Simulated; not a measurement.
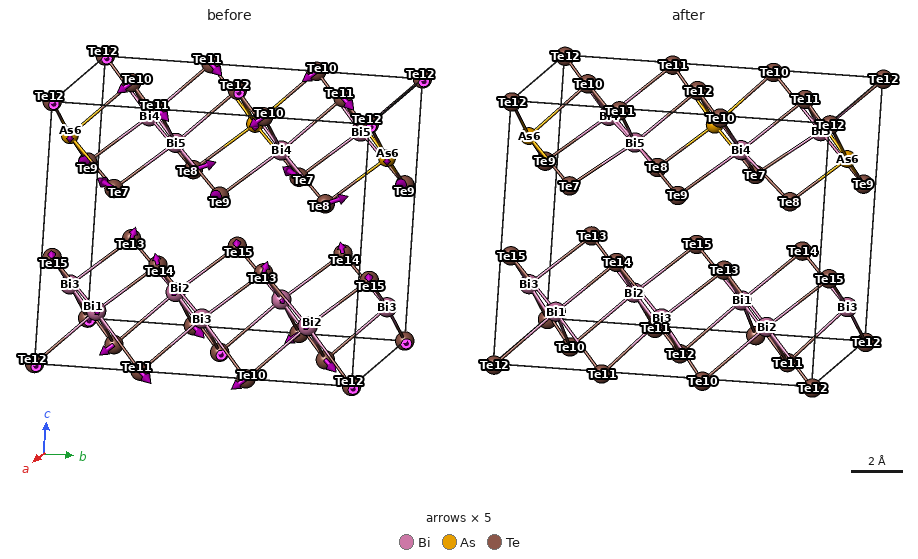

The structure of solid Bi$_{5}$Te$_{9}$As (set up in Cm) before (left) and after (right) a relaxation, at one scale. The purple arrows give the displacements (the part carried along by the change of the cell is left out), magnified 5 times.

A ball-and-stick model of the conventional cell (2 times the calculation's cell), seen slightly off an axis. Lengths and directions refer to the drawn axes.

Case: 1 of 6 Bi sites taken by As, cell and atoms relaxed.

Method: DFT PBEsol, scalar-relativistic, plane waves, PAW. Settings: plane-wave cutoff 420 eV; k-point mesh 6 × 6 × 4; occupations gaussian; smearing width 0.01 eV; no spin polarisation; cell and atoms relaxed; force threshold 0.015 eV/Å; at most 60 steps.

Q: What changed between the two?

A: The run was cut off at its time limit before the relaxation converged, so the last structure is only a point on the way. The largest moves relative to the cell, 0.20 Å, are those of Te7 and Te8. Te8 goes along [−2 2 1]. Largest moves by element: Te 0.20 Å, As 0.06 Å, Bi 0.04 Å. Cell: a 7.490 → 7.519 Å (+0.4 %), b 12.973 → 13.020 Å (+0.4 %), c 10.320 → 10.363 Å (+0.4 %). Volume +1.2 %. Near-neighbour distances that change, for instance: As6–Te7 3.021 → 2.810 Å, Bi3–Te12 3.188 → 3.311 Å, Bi1–Te11 3.188 → 3.303 Å, Bi3–Te15 3.021 → 3.130 Å. Bond angles that change, for instance: Te7–Bi4–Te12 91.5° → 85.6°, Te10–Bi3–Te11 85.4° → 79.8°, Bi2–Te11–Bi5 180.0° → 174.8°. The space group stays Cm (No. 8). The energy falls by 0.347 eV per cell of the calculation in 1 geometry step. The largest force component goes from 0.73 to 0.43 eV/Å. Pressure: 0.46 GPa at the start and −0.74 GPa at the end. The run took 7.8 min on 2 threads of AMD EPYC 7R32 (Zen 2) (shared host), peak memory 2.5 GiB.

Limits of the set-up: without a dispersion correction the spacing of layers or molecules that only dispersion holds together is unreliable.
